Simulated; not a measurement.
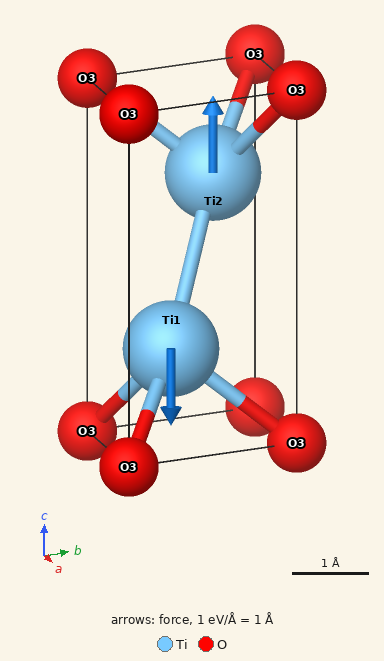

Starting geometry of a crystal of Ti2O (set up in P-3m1) (coarse preliminary run) with the computed forces as blue arrows. The picture is a ball-and-stick view of the cell of the calculation, seen slightly off an axis.

These are results of an electronic-structure code, DFT PBE, scalar-relativistic, plane waves, PAW, not measurements.

Input file:
```yaml
crystal:
  lattice:
    - [2.9193980238, 0.0, 0.0]
    - [-1.4596990119, 2.5282728524, 0.0]
    - [0.0, 0.0, 4.713]
  atoms:
    - { symbol: Ti, position: [0.6666666667, 0.3333333333, 0.27874] }
    - { symbol: Ti, position: [0.3333333333, 0.6666666667, 0.72126] }
    - { symbol: O, position: [0.0, 0.0, 0.0] }
basis:
  ecutwfc: 420
kpoints:
  mp_grid: { grid: [6, 6, 4] }
hamiltonian:
  xc: pbe
scf:
  occupations: { method: gaussian, width: 0.1 }
output:
  forces: true
  stress: true
  eigenvalues: true
relax:
  adjacent_minimum: "off"
  f_tol: 0.05
  max_steps: 80
  cell: { stress_tol: 0.5 }
```

Command:
```bash
dft run input.yaml --threads 1 --pin off --max-ram 3072MiB --backend cpu --events-out ev --progress --plain --runs-dir out
```

Q: What follows when this structure is relaxed?

A: It isn't relaxed: the largest force vector, on Ti atoms, is 1.03 eV/Å. The atoms end up moving mostly along the starting forces (cosine between the two patterns 1.00). The largest moves relative to the cell, 0.065 Å, are those of Ti1 and Ti2. Ti1 goes along −c. O stays in place. Cell: a = b 2.919 → 2.983 Å (+2.2 %), c 4.713 → 4.788 Å (+1.6 %). Volume +6.1 %. Among the contacts that change: Ti1–Ti2 2.682 → 2.833 Å, Ti1–Ti1 2.919 → 2.983 Å, Ti1–Ti2 (another image) 3.122 → 3.068 Å. Among the angles between lasting bonds that change: Ti1–O3–Ti1 86.2° → 88.4°, Ti1–O3–Ti2 93.8° → 91.6°. The space group stays P-3m1 (No. 164). After 3 accepted moves (4 points after the start) the energy has fallen by 44.7 meV per atom. Largest force component: 1 eV/Å at the start, 0.019 eV/Å at the end. The pressure goes from 11.96 to 0.26 GPa. The SCF was repeated once at an unchanged geometry on a basis and grid sized afresh for the cell, which shifted the energy by 2.1 meV per atom at most. Cost: 11 s on 1 thread of Intel(R) Xeon(R) Platinum 8259CL CPU @ 2.50GHz (Skylake/Cascade Lake), on a shared host, peak memory 0.38 GiB.
